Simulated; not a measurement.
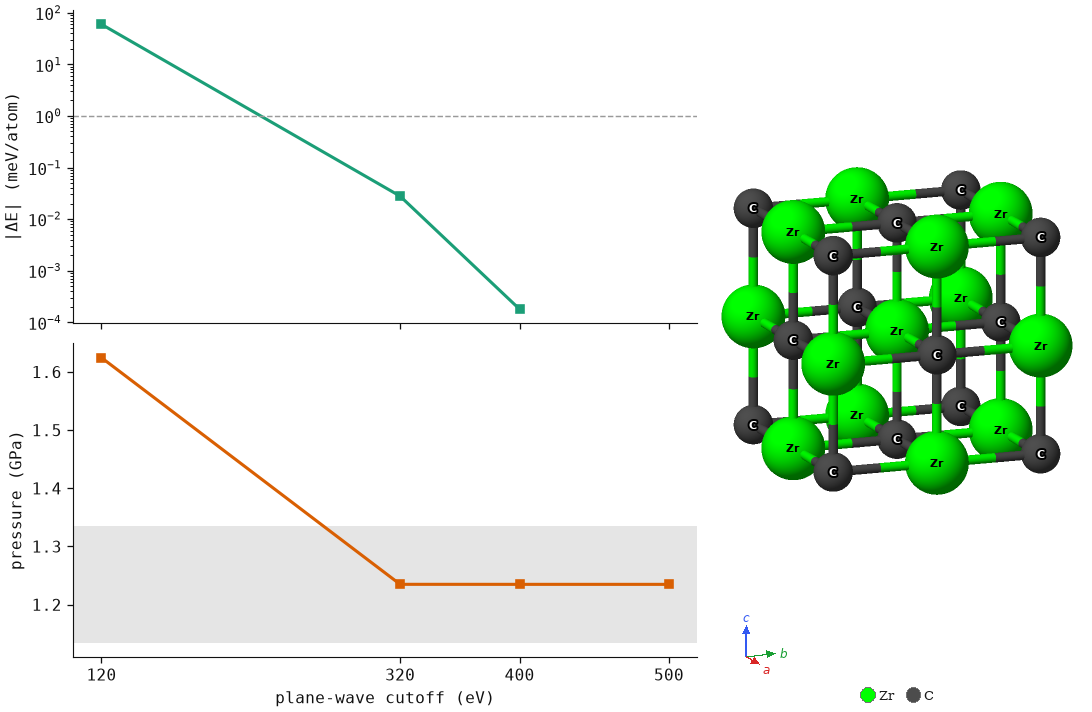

Beside the plot: the structure in its conventional cell.

Convergence test: the plane-wave cutoff (density cutoff scaled with it) is varied and all else is held.
The run: ZrC (Fm-3m, 2 atoms in the cell), by DFT, PBE, all-electron LAPW, scalar-relativistic; 15×15×15 k-mesh, Fermi–Dirac smearing of 0.05 eV.
ΔE is the free energy less its value at the largest setting, 500 eV.
Dashed lines or grey bands mark the tolerance: 1 meV/atom and 0.1 GPa.
The pressure holds the program's Pulay correction for the finite basis; without it, low cutoffs would be much further off.

Question: What is enough for the free energy to 1 meV/atom?

Answer: The free energy is within 1 meV/atom of the largest setting's value from 320 eV on. It is off by 60 meV/atom at 120 eV (always above it). The smaller bases give higher energies, which fall towards the limit as the basis grows.

Question: And the pressure, to 0.1 GPa?

Answer: The pressure is within 0.1 GPa of the largest setting's value from 320 eV on. It is 1.62 GPa at 120 eV and 1.23 GPa at 500 eV.

Timing: 4 timed runs behind this (inputs of 2 atoms) needed 16 to 53 s of wall time each, on one thread of Arm Neoverse V1. Launch command: `dft run input.yaml --threads 1 --pin off --max-ram 2048MiB --backend cpu --events-out ev --progress --plain --runs-dir out`. The hosts were shared, so the times are rough. The program was a development build.
